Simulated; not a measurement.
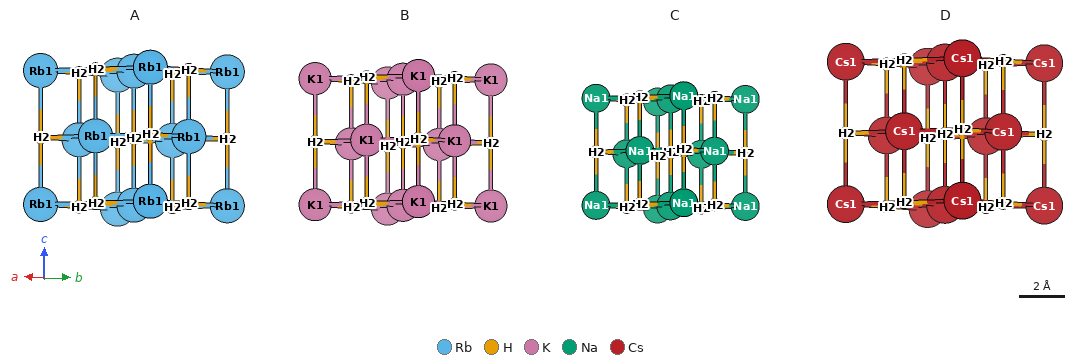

One structure type (space group Fm-3m for the parent) with different elements on its sites, each relaxed in cell and atoms to zero pressure (within 0.1 GPa). Style: ball-and-stick. Shown: the conventional cell (4 times the calculation's cell), from a free direction. Lengths and directions refer to the drawn axes.

Method: DFT PBE, scalar-relativistic, plane waves, PAW. Settings: plane-wave cutoff 420 eV; occupations gaussian; smearing width 0.02 eV; no spin polarisation. The k-mesh is chosen for each cell (6×6×6, 8×8×8).

Give the formulas, and rank the crystals by volume per atom, smallest first.

Answer. C = NaH (14.2 Å³), B = KH (23.1 Å³), A = RbH (27.7 Å³), D = CsH (33.3 Å³).

Run times: 4 of the runs behind this (PBE cell relaxation; inputs of 2 atoms) took 1.5 to 4.2 s of wall time each, on 1 to 4 threads of Arm Neoverse V1 (where recorded). Some hosts were shared, so the times are rough. The program was a development build.
